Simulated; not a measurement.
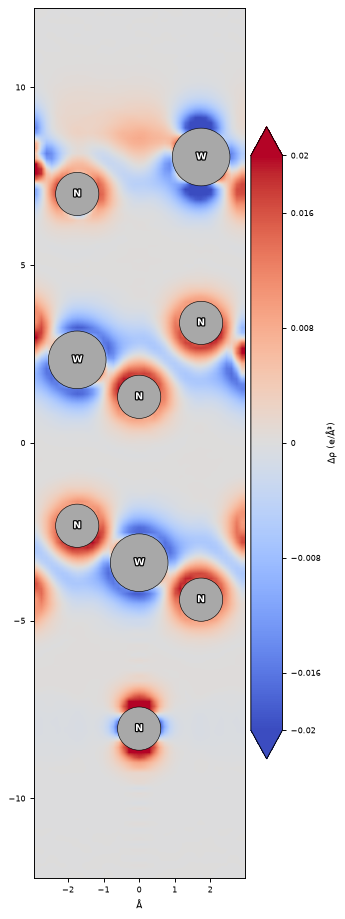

WN$_{2}$ (slab). Difference of the valence pseudo-densities of two functionals at the same geometry, on the (110) plane of the calculation cell, a cut from vacuum to vacuum: r2SCAN less PBE.

Both computed with an electronic-structure code (plane waves, PAW), on the same k-point mesh. Grey discs cover the atomic cores.

```cif
data_structure
_symmetry_space_group_name_H-M 'P 1'
_symmetry_Int_Tables_number 1
_cell_length_a 3.0178
_cell_length_b 3.0178
_cell_length_c 31.0760
_cell_angle_alpha 90.000
_cell_angle_beta 90.000
_cell_angle_gamma 120.000
_cell_volume 245.10
loop_
_atom_site_label
_atom_site_type_symbol
_atom_site_fract_x
_atom_site_fract_y
_atom_site_fract_z
_atom_site_occupancy
N1 N 0.66667 0.33333 0.24134 1
N2 N 0.00000 0.00000 0.35802 1
W1 W 0.66667 0.33333 0.39148 1
N3 N 0.33333 0.66667 0.42493 1
N4 N 0.66667 0.33333 0.54161 1
W2 W 0.33333 0.66667 0.57507 1
N5 N 0.00000 0.00000 0.60852 1
N6 N 0.33333 0.66667 0.72520 1
W3 W 0.00000 0.00000 0.75866 1
```

What does the difference map show?

Against PBE, r2SCAN gives less density around W (−0.006 e/Å³ on average at 1.1 Å from the nucleus) and a change of +0.005 e/Å³ at the midpoint of W–N.

Wall times with 9 atoms in the input: PBE single point, 81 s; r2SCAN single point, 2.3 min. They ran on one thread of virtual AMD Turin (Zen 5). The times give a sense of scale, and aren't a controlled comparison. The hosts were shared with other jobs. The program was a development build.
